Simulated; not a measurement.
Ga: several calculations on one system

**1. A change**

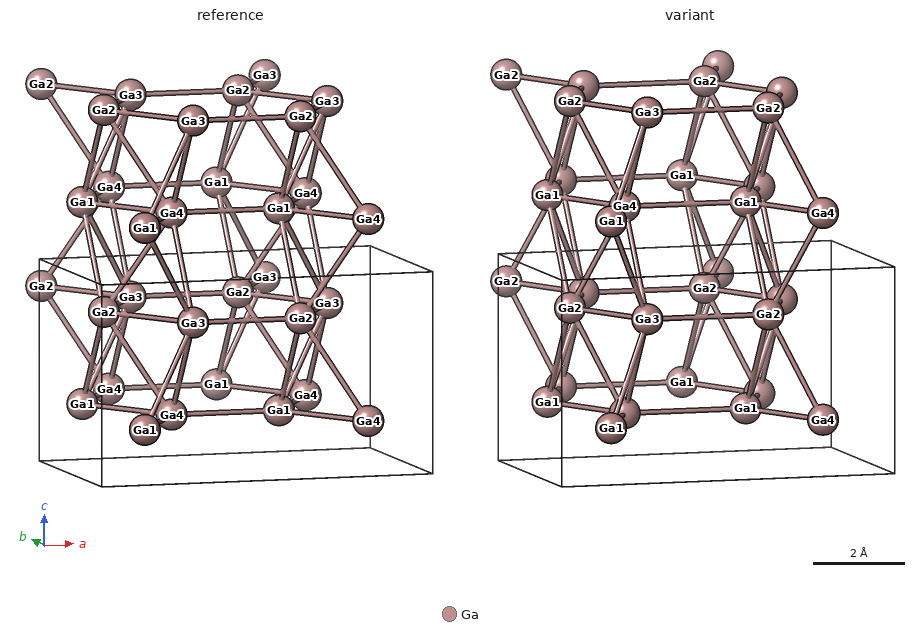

Left: a symmetric starting cell of Ga. Right: the same structure after one change, at the same scale. A ball-and-stick model of the conventional cell (2 times the calculation's cell), repeated 1 × 2 × 2 with one cell outlined, seen slightly off an axis. Lengths and directions refer to the drawn axes.

Theory: DFT PBE, scalar-relativistic, plane waves, PAW. Set-up: plane-wave cutoff 420 eV; k-point mesh 10 × 10 × 10; occupations gaussian; smearing width 0.1 eV; no spin polarisation.

> What was changed?

The cell is strained by +2.4 % along c, +1.9 % along b, +0.6 % along a (volume +4.9 %) and atoms are displaced by 0.15 Å relative to the cell: Ga3 0.15 Å along [−3 −1 0]. No relaxation follows. The starting cell wasn't computed here and needn't be at equilibrium, so the pressure needn't be due to the change alone.

> And its effect?

Some distances before and after: Ga–Ga 2.479 → 2.792 Å, Ga–Ga 2.711 → 2.617 Å, Ga–Ga 2.684 → 2.592 Å, Ga–Ga 2.757 → 2.847 Å. The space group stays Cmcm (No. 63). The pressure is 2.9 GPa (not all of it need come from the change, since the unchanged cell can be under pressure at this level too). The principal stresses (compression positive) are 6.1 GPa along c, 5.5 GPa along b, −2.9 GPa along a. The largest forces, 1.3 eV/Å, act on Ga1, Ga2, Ga3 and Ga4; on Ga1 it points along [−3 −1 0]. The forces point straight back along the displacements (cosine −1.00).

**2. Distortion**

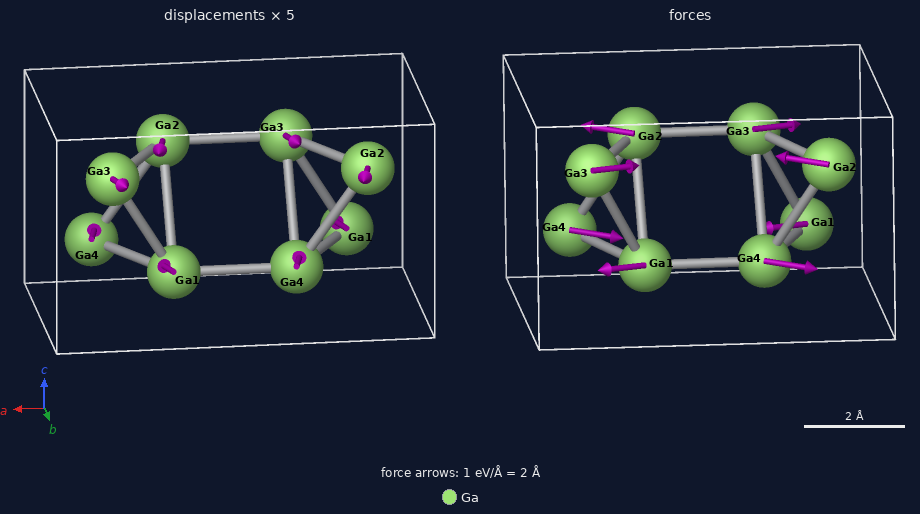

Left: a symmetric starting cell of Ga, with purple arrows for the displacements applied to it (without the part that the change of the cell carries along). Right: the displaced structure with the computed forces. Besides, the cell is strained by +4.4 % roughly along c, +2.3 % along b, −5.9 % along [3 0 −1] (volume +0.5 %). A ball-and-stick model of the conventional cell (2 times the calculation's cell), seen from a free direction. Lengths and directions refer to the drawn axes.

Theory: DFT PBE, scalar-relativistic, plane waves, PAW. (plane-wave cutoff 420 eV; k-point mesh 10 × 10 × 10; occupations gaussian; smearing width 0.1 eV; no spin polarisation)

> How do the forces relate to the distortion?

Atoms are displaced by 0.15 Å relative to the cell: Ga4 0.15 Å roughly along [−1 −3 0]. No relaxation follows. The starting cell wasn't computed here and needn't be at equilibrium, so the pressure needn't be due to the change alone. Some distances before and after: Ga–Ga 2.711 → 2.780 to 2.862 Å, Ga–Ga 2.479 → 2.411 Å, Ga–Ga 2.757 → 2.697 Å, Ga–Ga 2.684 → 2.660 Å. The space group (tolerance 0.01 Å) goes from Cmcm (No. 63) to C2/c (No. 15). The pressure is 4.5 GPa (not all of it need come from the change, since the unchanged cell can be under pressure at this level too). The principal stresses (compression positive) are 9.3 GPa along [3 0 −1], 3.2 GPa roughly along c, 1.0 GPa along b. The largest forces, 0.56 eV/Å, act on Ga1, Ga2, Ga3 and Ga4; on Ga1 it points along [3 2 0]. The forces have little in common with the displacements (cosine −0.18).

**3. Distortion**

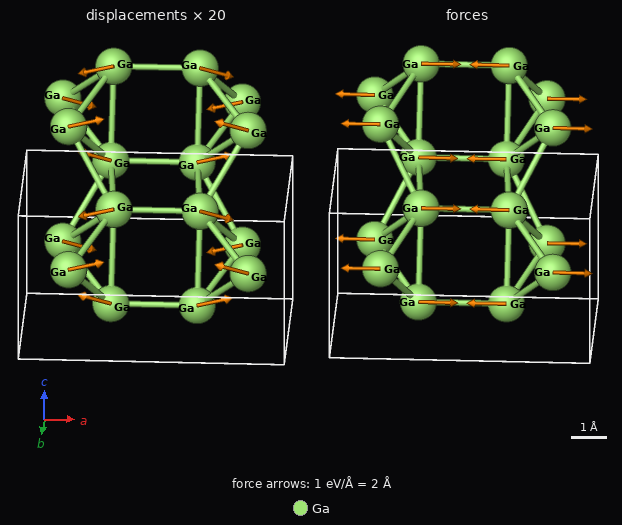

Left: a symmetric starting cell of Ga, with orange arrows for the displacements applied to it (without the part that the change of the cell carries along). Right: the displaced structure with the computed forces. Besides, the cell is strained by +1.0 % along c, −2.0 % along b, −2.1 % along a (volume −3.0 %). Style: ball-and-stick. Shown: the conventional cell (2 times the calculation's cell), repeated 1 × 1 × 2 with one cell outlined, from a free direction. Lengths and directions refer to the drawn axes.

Level of theory: DFT PBE, scalar-relativistic, plane waves, PAW. Set-up: plane-wave cutoff 420 eV; k-point mesh 10 × 10 × 10; occupations gaussian; smearing width 0.1 eV; no spin polarisation.

Question: How do the forces relate to the distortion?

Answer: Atoms are displaced by 0.06 Å relative to the cell. No relaxation follows. The starting cell wasn't computed here and needn't be at equilibrium, so the pressure needn't be due to the change alone. The pressure is 5.8 GPa (not all of it need come from the change, since the unchanged cell can be under pressure at this level too). The principal stresses (compression positive) are 3.8 GPa along a and 6.9 GPa across it. The largest forces, 0.58 eV/Å, act on 4 Ga atoms of the calculation's cell. The forces mostly point back along the displacements (cosine −0.87). Near-neighbour distances before and after: Ga–Ga 2.684 → 2.582 Å, Ga–Ga 2.479 → 2.529 Å, Ga–Ga 2.757 → 2.723 Å, Ga–Ga 2.711 → 2.682 Å. The space group stays Cmcm (No. 63).

Run times: 3 timed runs behind this (PBE single point; inputs of 4 atoms) took 42 to 61 s of wall time each, on one thread (processor not recorded). Launch command: `dft run input.yaml --threads 1 --pin off --max-ram 1331MiB --backend cpu --events-out ev --progress --plain --runs-dir out`. The program was a development build.
